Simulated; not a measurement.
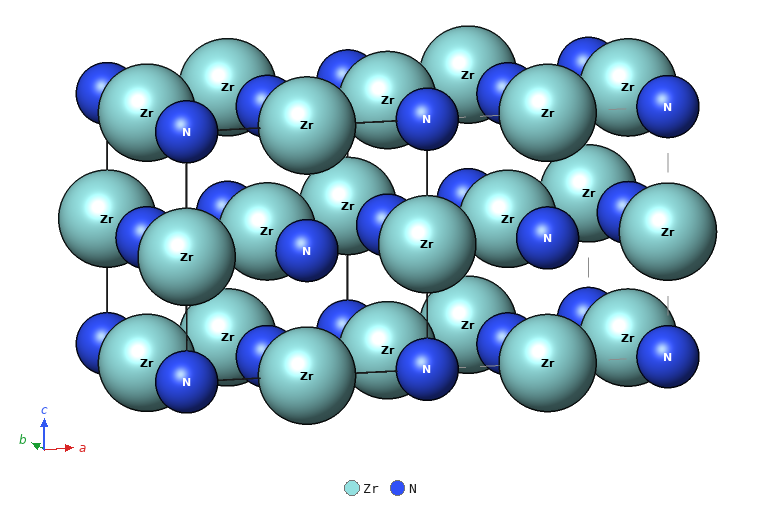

We look at a spheres-only model of the crystal slightly off an axis. The structure is repeated 2×1×1 times; solid lines mark one conventional unit cell.

ZrN, space group Fm-3m (No. 225), a = 4.49 Å, b = 4.49 Å, c = 4.49 Å, α = 90.00°, β = 90.00°, γ = 90.00°.

Computed with an electronic-structure code, DFT r2SCAN, scalar-relativistic, plane waves, PAW. Settings: plane waves up to 500 eV, k-points about 0.15 Å⁻¹ apart, Gaussian smearing of 0.1 eV, no spin polarisation.

Is the electronic structure metallic or gapped?

No gap: in this calculation bands cross the Fermi level.

How far is the cell from zero pressure?

The computed pressure is 18.5 GPa (compressed: it would expand).

The model was built from a structure based on an entry of the Crystallography Open Database. The cell was then strained or its atoms displaced on purpose. It went into a calculation with the program.

At this level of theory the cell isn't at rest (compressed, at 19 GPa), so its distances can differ from those at equilibrium, the more so the softer the solid.

Run time: the r2SCAN single point behind this (2 atoms in its input) took 5.7 s on one thread of Arm Neoverse V1, with a peak memory of 0.39 GiB. Command: `dft run input.yaml --threads 1 --pin off --max-ram 2560MiB --backend cpu --events-out ev --progress --plain --runs-dir out`. The host was shared, so the time is rough. The program was a development build.
